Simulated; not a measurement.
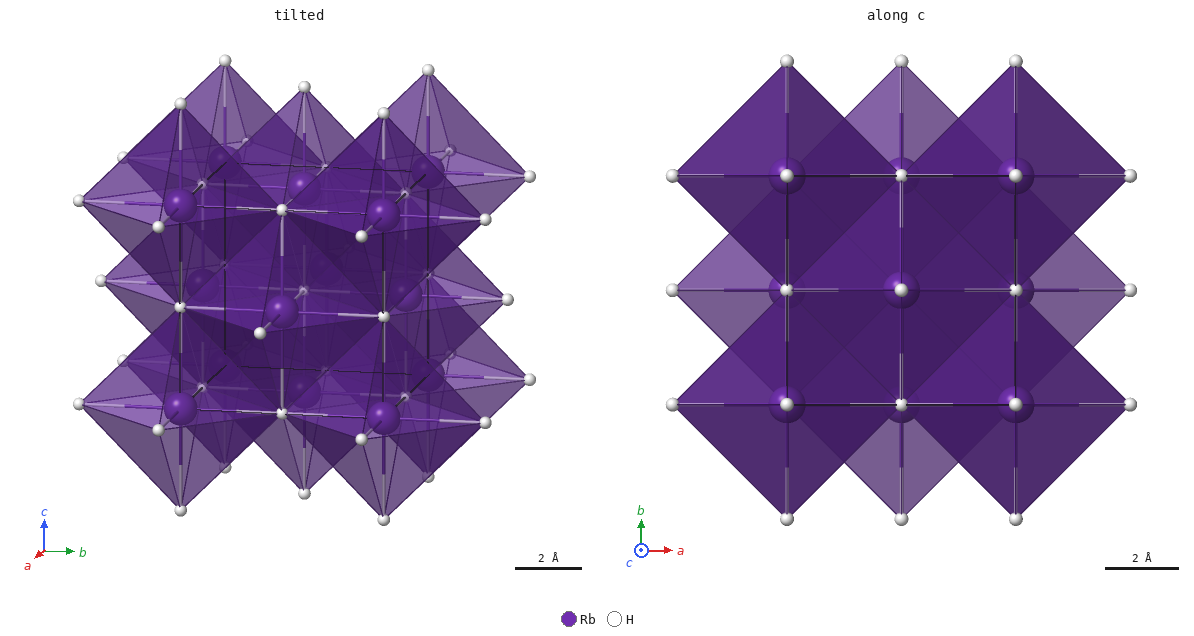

Structure drawing (polyhedral), viewed slightly off an axis and along the c axis. The edges of the conventional unit cell are marked. A few atoms beyond the faces are included.

RbH, rock salt (NaCl type), space group Fm-3m (No. 225), a = 6.350 Å, b = 6.350 Å, c = 6.350 Å, α = 90.00°, β = 90.00°, γ = 90.00°. The model was built from a structure based on an entry of the Crystallography Open Database. The cell was then strained or its atoms displaced on purpose. An electronic-structure calculation with the program was run on it.

This one geometry was computed with an electronic-structure code (DFT, plane waves, PAW) at three levels of theory: PBE, HSE06 and r2SCAN. It was relaxed with r2SCAN and then strained.

Question: How does the band gap change with the level of theory?

Answer: PBE: a gap of 2.93 eV, direct; r2SCAN: a gap of 3.35 eV, direct; HSE06: a gap of 3.89 eV, direct.

Question: Collect the results in a table.

Answer:
| level | cutoff (eV) | k-mesh of the run's cell | gap (eV) | pressure (GPa) |
| --- | --- | --- | --- | --- |
| PBE | 420 | 8×8×8 | 2.93 | -1.2 |
| HSE06 | 420 | 6×6×6 | 3.89 | -1.4 |
| r2SCAN | 500 | 8×8×8 | 3.35 | -1.5 |

Gaps are taken on the k-mesh, the band path or extra points of each run.

Wall times with 2 atoms in the input: PBE single point, 0.64 s; r2SCAN single point, 1.5 s; HSE06 single point, 18 s. They ran on 4 threads of Arm Neoverse V2. Launch command: `dft run input.yaml --threads 4 --pin off --max-ram 4608MiB --backend cpu --events-out ev --progress --plain --runs-dir out`. This isn't a like-for-like benchmark. The hosts were shared, and the program was a development build.
